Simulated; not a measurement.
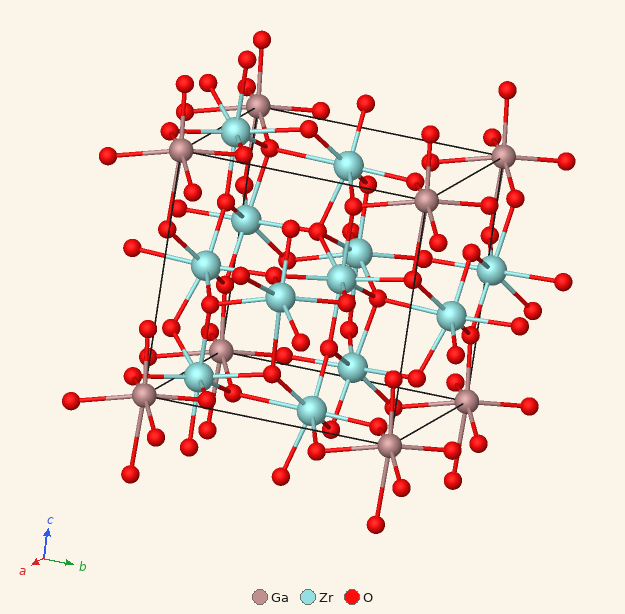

The figure gives a ball-and-stick picture of the atoms, viewed slightly off an axis. The wireframe shows the simulation cell. Some neighbours outside the box are added. Cell: a = 6.817 Å, b = 7.376 Å, c = 7.376 Å, α = 90.58°, β = 116.25°, γ = 116.25°.

Description:

The stoichiometry is Zr7GaO16. The structure is triclinic, space group P1. It has 24 atoms to the cell (7 Zr, 1 Ga, 16 O).

The structure comes from a structure listed in the Materials Project, repeated into a supercell with a point defect put in. The atoms were relaxed in a fixed cell with DFT PBE, scalar-relativistic, plane waves, PAW.

Timing: the PBE relaxation behind this (24 atoms in its input) took 28 s (wall time) on 8 threads of Arm Neoverse V1, with a peak memory of 1 GiB. The host was shared, and the program was a development build.
